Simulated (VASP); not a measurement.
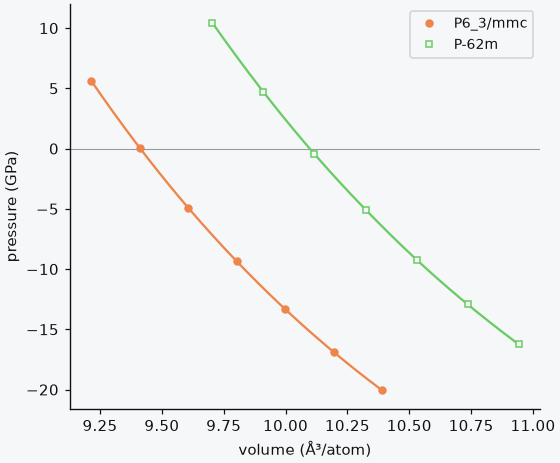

Caption: Pressure against volume, with one curve for each structure, for TiO.

Settings that differ: P6_3/mmc: k mesh 11×11×5; P-62m: k mesh 6×6×9.

The fitted equilibrium volumes, smallest first, are P6_3/mmc 9.422, P-62m 10.107 Å³/atom. The fitted bulk moduli, smallest first, are P-62m 240.1, P6_3/mmc 251.3 GPa. For P6_3/mmc, the pressure falls from 5.65 GPa at volume 9.21 Å³/atom to −20.06 GPa at 10.39 Å³/atom, and changes sign near 9.41 Å³/atom. For P-62m, the pressure falls from 10.45 GPa at volume 9.70 Å³/atom to −16.25 GPa at 10.94 Å³/atom, and changes sign near 10.10 Å³/atom.

Computed with VASP 6.6.1: plane-wave DFT, no spin polarisation; energies at scaled volumes of the given cell, shape and fractions fixed, counted from the fit's minimum, third-order Birch-Murnaghan fit. Level: PBEsol.

```json
{"setting": "occupations", "value": "Fermi–Dirac"}
{"setting": "smearing width", "value": "0.05 eV"}
{"setting": "potentials", "value": "VASP PAW PBE potentials, recommended"}
{"setting": "wave cutoff", "value": "520 eV"}
```

Caveats: the atomic fractions, and in a volume scan the shape, are frozen while scaling, which makes layered, chain and framework solids too stiff.

Wall time of the runs with 4 to 6 atoms in the input: PBEsol single point (2 runs), 28 to 41 s each; PBEsol equation of state (12 runs), 27 s to 4.8 min each. They ran on 1 to 2 MPI ranks of Intel Xeon Platinum 8259CL (Skylake/Cascade Lake) or Intel Xeon Platinum 8488C (Sapphire Rapids). Each time covers all that its run computed. The hosts were shared, so the times are rough.
